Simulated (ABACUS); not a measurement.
## A series of single points on Hf

System: Hf (P6₃/mmc, 2 atoms in the cell).
Method: Kohn-Sham DFT of a periodic cell, PBE, PseudoDojo NC SR 0.4.1 PBE standard, no spin polarisation (ABACUS 3.10.1).

The 7 runs differ only in the geometry, by an even scaling of the cell at fixed fractional positions. The structure derives from an entry of the Crystallography Open Database.

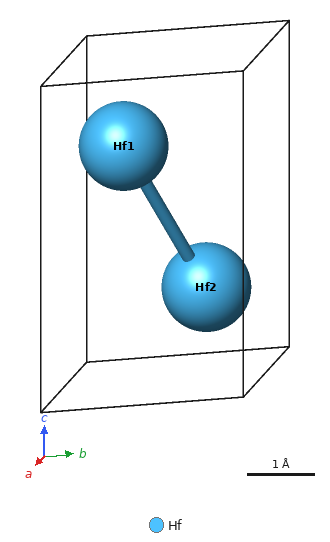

Figure 1. The structure of run 4 (ball-and-stick view of the cell of the calculation, seen slightly off an axis; atoms are numbered from 1 in the order of the input).

**Input file of run 4**
```
INPUT_PARAMETERS
suffix              Hf
calculation         scf
basis_type          lcao
pseudo_dir          ./
orbital_dir         ./
symmetry            1
dft_functional      pbe
ecutwfc             100
pseudo_rcut         10
nspin               1
nbands              16
ks_solver           genelpa
smearing_method     fd
smearing_sigma      0.00367493
scf_thr             1e-07
scf_nmax            100
mixing_type         broyden
mixing_beta         0.7
cal_force           1
cal_stress          1
out_mul             1
out_chg             1
out_pot             2
out_elf             1
```

**File STRU of run 4**
```
ATOMIC_SPECIES
Hf 178.4900 Hf.upf

NUMERICAL_ORBITAL
Hf_confined-atom_8au_3s2p2d1f.orb

LATTICE_CONSTANT
1.8897261246

LATTICE_VECTORS
3.1967000000 0.0000000000 0.0000000000
-1.5983500000 2.7684234083 0.0000000000
0.0000000000 0.0000000000 5.0578000000

ATOMIC_POSITIONS
Direct

Hf
0.0
2
0.6666666667 0.3333333333 0.7500000000 1 1 1
0.3333333333 0.6666666667 0.2500000000 1 1 1
```

**File KPT of run 4**
```
K_POINTS
0
Gamma
10 10 5 0 0 0
```

Command:
```bash
OMP_NUM_THREADS=1 mpirun -np 4 abacus > log
```

Lattice vectors (Å) and fractional positions of run 4:
```
   3.196700    0.000000    0.000000
  -1.598350    2.768423    0.000000
   0.000000    0.000000    5.057800
Hf  0.666667  0.333333  0.750000
Hf  0.333333  0.666667  0.250000
```

Run 2 differs from it as follows:
```diff
-out_chg             1
-out_pot             2
-out_elf             1
-3.1967000000 0.0000000000 0.0000000000
--1.5983500000 2.7684234083 0.0000000000
-0.0000000000 0.0000000000 5.0578000000
+3.1534960552 0.0000000000 0.0000000000
+-1.5767480276 2.7310076946 0.0000000000
+0.0000000000 0.0000000000 4.9894429718
```

**Results, with one run withheld**

| run | volume per atom (Å³) | free energy per atom, from the lowest run given (meV) | pressure (GPa) |
| --- | --- | --- | --- |
| 1 | 21.037 | 37.96 | 8.57 |
| 2 | 21.485 | ? | ? |
| 3 | 21.933 | 5.57 | 3.18 |
| 4 | 22.380 | 0.00 | 0.83 |
| 5 | 22.828 | 0.74 | −1.32 |
| 6 | 23.276 | 7.18 | −3.27 |
| 7 | 23.723 | 18.84 | −5.05 |

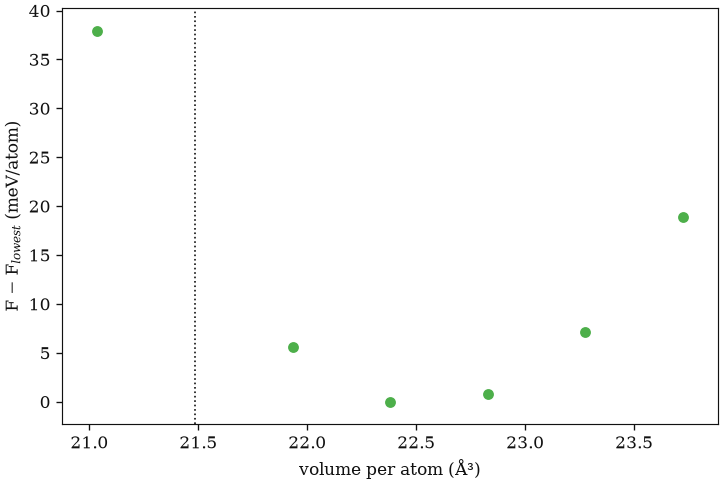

Figure 2. Free energy per atom of the runs given; the dotted line marks run 2.

Estimate the energy of run 2 from the others.

A cubic polynomial in V^(−2/3) (the Birch–Murnaghan form), fitted to the 6 runs given, misses them by at most 0.02 meV per atom. With x = V^(−2/3) − 0.12547 Å⁻², it reads F = −0.3861 + 398.98 x + 1.1001e+06 x² − 1.904e+06 x³ (meV per atom). At run 2 it gives 17.99 meV per atom, and the run itself gives 18.01. The slope of the fit gives a pressure −dF/dV of 5.75 GPa there, and the run prints 5.76 GPa. The fit has its minimum at 22.549 Å³ per atom, where V d²F/dV² gives 109 GPa. Cell shape and fractional positions are held, so this is the stiffness under even scaling; the relaxed bulk modulus wasn't computed.

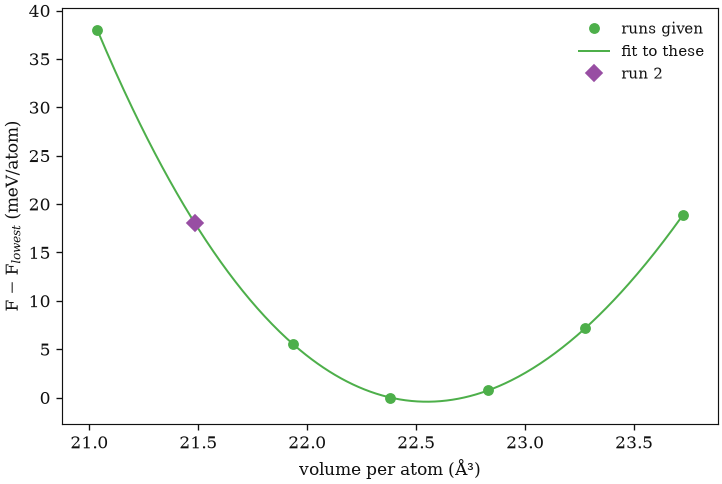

Figure 3. The fit and the withheld run.

**Some lines of the output (run 2)**
```
[...]
                             Volume (A^3) = 42.9701
 E_Fermi        1.1376978190         15.4791729407
 E_Fermi        1.1260042435         15.3200736834
 E_Fermi        1.1243264724         15.2972464367
 E_Fermi        1.1244493986         15.2989189331
 E_Fermi        1.1244311059         15.2986700488
 E_Fermi        1.1244340503         15.2987101095
 E_Fermi        1.1244335223         15.2987029258
 E_KS(sigma->0) -225.6492212409      -3070.1151581390
 E_Fermi        1.1244335486         15.2987032837
 final etot is -3070.119893 eV
 EFERMI = 15.298703284 eV
 TOTAL-PRESSURE: 57.577024 KBAR
 !FINAL_ETOT_IS -3070.1198930327750531 eV
```

Notes: Points of doubt noted for this run: home made orbitals. Spin–orbit coupling is left out, which matters for Hf.

Wall times with 2 atoms in the input: PBE equation of state (6 runs), 7.5 to 8.6 s each; PBE single point, 8.7 s. They ran on 4 MPI ranks of AMD EPYC 7B13 (Zen 3). The times give a sense of scale, and aren't a controlled comparison. The hosts were shared with other jobs, which can slow a run.
